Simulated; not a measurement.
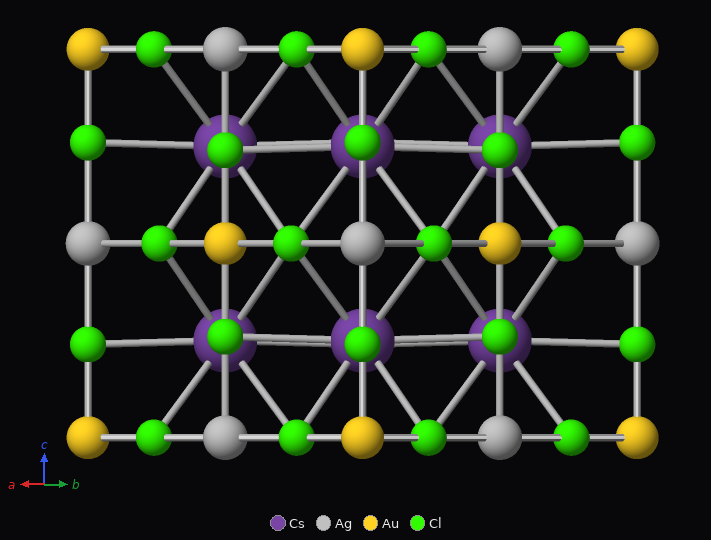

This ball-and-stick model is shown along [110]. The edges of the conventional unit cell are marked.

The lattice constants are a = 10.368 Å, b = 10.368 Å, c = 10.368 Å, α = 90.00°, β = 90.00°, γ = 90.00°.

The composition is Cs2AgAuCl6.

### Which Bravais lattice does it have?

Face-centred cubic.

### To which atoms is each Cl bonded?

Four Cs, one Ag and one Au in a distorted octahedral arrangement (about 3.7 Å to Cs, 2.7 Å to Ag, 2.5 Å to Au).

### In how many dimensions do the bonds extend?

The bonds build a three-dimensional framework.

About the cell: it is a structure as deposited in the Crystallography Open Database, scaled to 97.7 % of the listed volume, and it is unrelaxed. It went into a calculation with the program.

The run behind this (10 atoms in its input) needed 1.9 min of wall time on one thread (processor not recorded). The program was a development build.
